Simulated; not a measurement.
System: SnSb, space group Fm-3m (No. 225).

Structure:
```cif
data_structure
_symmetry_space_group_name_H-M 'P 1'
_symmetry_Int_Tables_number 1
_cell_length_a 4.3346
_cell_length_b 4.3346
_cell_length_c 4.3346
_cell_angle_alpha 60.000
_cell_angle_beta 60.000
_cell_angle_gamma 60.000
_cell_volume 57.59
loop_
_atom_site_label
_atom_site_type_symbol
_atom_site_fract_x
_atom_site_fract_y
_atom_site_fract_z
_atom_site_occupancy
Sn1 Sn 0.00000 0.00000 0.00000 1
Sb1 Sb 0.50000 0.50000 0.50000 1
```

How it was computed, with an electronic-structure code: volume and cell lengths of one structure relaxed by several density functionals; plane waves with PAW datasets, Γ-centred k mesh. All runs: no spin polarisation.

- occupations: Gaussian
- smearing width: 0.1 eV

The space group named is that of the starting cell.

Predict the volume by functional. The cases: PBEsol; PBE; PBE+D3(BJ).

PBEsol gives 28.18 Å³/atom, PBE+D3(BJ) 28.35 Å³/atom and PBE 29.65 Å³/atom.

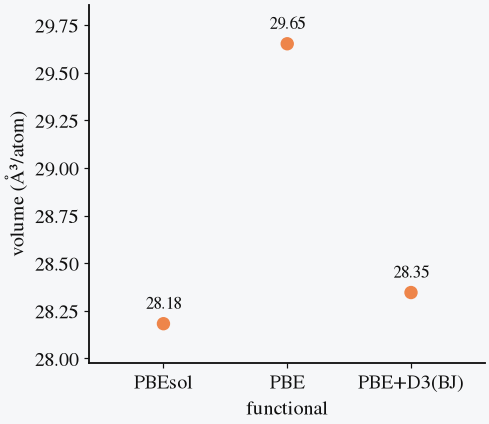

Time and hardware: 3 of the runs behind this (inputs of 2 atoms) needed 13 to 17 s of wall time each, on one thread of Intel Xeon Platinum 8375C (Ice Lake). The hosts were shared, so the times are rough. The program was a development build.
